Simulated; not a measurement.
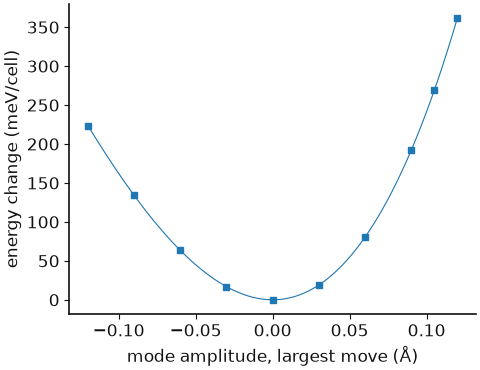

Plotted: energy change against mode amplitude for SiC, space group F-43m (No. 216).

Structure:
```xyz
2
Lattice="0.0000 2.1740 2.1740 2.1740 0.0000 2.1740 2.1740 2.1740 0.0000" Properties=species:S:1:pos:R:3 pbc="T T T"
Si    0.0000    0.0000    0.0000
C     3.2610    3.2610    3.2610
```

Displacement pattern for amplitude 1 (x, y, z for each atom, in the order of the cell):
```tsv
atom	x	y	z
Si1	-0.25	-0.25	-0.25
C2	0.58	0.58	0.58
```

How it was computed, with an electronic-structure code: a normal mode of the cell frozen into a crystal at growing amplitude, by plane-wave density functional theory with PAW datasets, free energies less that of the undisturbed cell, pressure positive in compression; scalar-relativistic. Level: PBE, no spin polarisation.

wave cutoff 420 eV; k mesh 12×12×12; occupations Gaussian; smearing width 0.05 eV; k shift (0, 0, 0) (mesh steps); start as given.

From this curve and the settings, what does the calculation give for the force along the mode, pressure and gap on the k mesh at the same points?

The force along the mode falls from 3.25 eV/Å at mode amplitude −0.120 Å to −6.73 eV/Å at 0.120 Å, and changes sign near 0.000 Å. The pressure goes from 7.512 GPa at mode amplitude −0.120 Å to 9.496 GPa at 0.120 Å, not monotonically, with a low of 4.842 GPa at 0.000 Å. The gap on the k mesh stays open and runs from 0.456 eV at mode amplitude −0.120 Å to 0.855 eV at 0.120 Å, with its largest value, 1.353 eV, at 0.000 Å.

```json
{"mode amplitude, largest move (Å)": "-0.120", "force along the mode (eV/Å)": "3.25", "pressure (GPa)": "7.512", "gap on the k mesh (eV)": "0.456"}
{"mode amplitude, largest move (Å)": "-0.090", "force along the mode (eV/Å)": "2.70", "pressure (GPa)": "6.456", "gap on the k mesh (eV)": "0.667"}
{"mode amplitude, largest move (Å)": "-0.060", "force along the mode (eV/Å)": "1.98", "pressure (GPa)": "5.612", "gap on the k mesh (eV)": "0.888"}
{"mode amplitude, largest move (Å)": "-0.030", "force along the mode (eV/Å)": "1.09", "pressure (GPa)": "5.049", "gap on the k mesh (eV)": "1.118"}
{"mode amplitude, largest move (Å)": "0.000", "force along the mode (eV/Å)": "0.00", "pressure (GPa)": "4.842", "gap on the k mesh (eV)": "1.353"}
{"mode amplitude, largest move (Å)": "0.030", "force along the mode (eV/Å)": "-1.30", "pressure (GPa)": "5.080", "gap on the k mesh (eV)": "1.233"}
{"mode amplitude, largest move (Å)": "0.060", "force along the mode (eV/Å)": "-2.84", "pressure (GPa)": "5.858", "gap on the k mesh (eV)": "1.108"}
{"mode amplitude, largest move (Å)": "0.090", "force along the mode (eV/Å)": "-4.64", "pressure (GPa)": "7.289", "gap on the k mesh (eV)": "0.981"}
{"mode amplitude, largest move (Å)": "0.105", "force along the mode (eV/Å)": "-5.65", "pressure (GPa)": "8.287", "gap on the k mesh (eV)": "0.918"}
{"mode amplitude, largest move (Å)": "0.120", "force along the mode (eV/Å)": "-6.73", "pressure (GPa)": "9.496", "gap on the k mesh (eV)": "0.855"}
```

Caveats: reference crystal is not relaxed.

Timing: 10 of the runs behind this (PBE single point; inputs of 2 atoms) took 1.5 to 2.1 s of wall time each (median 2.1 s), on 1 to 2 threads of Arm Neoverse V1 or Arm Neoverse V2. Launch command of the longest: `dft run input.yaml --threads 2 --pin off --max-ram 5120MiB --backend cpu --events-out ev --progress --plain --runs-dir out`. The hosts were shared, so the times are rough. The program was a development build.
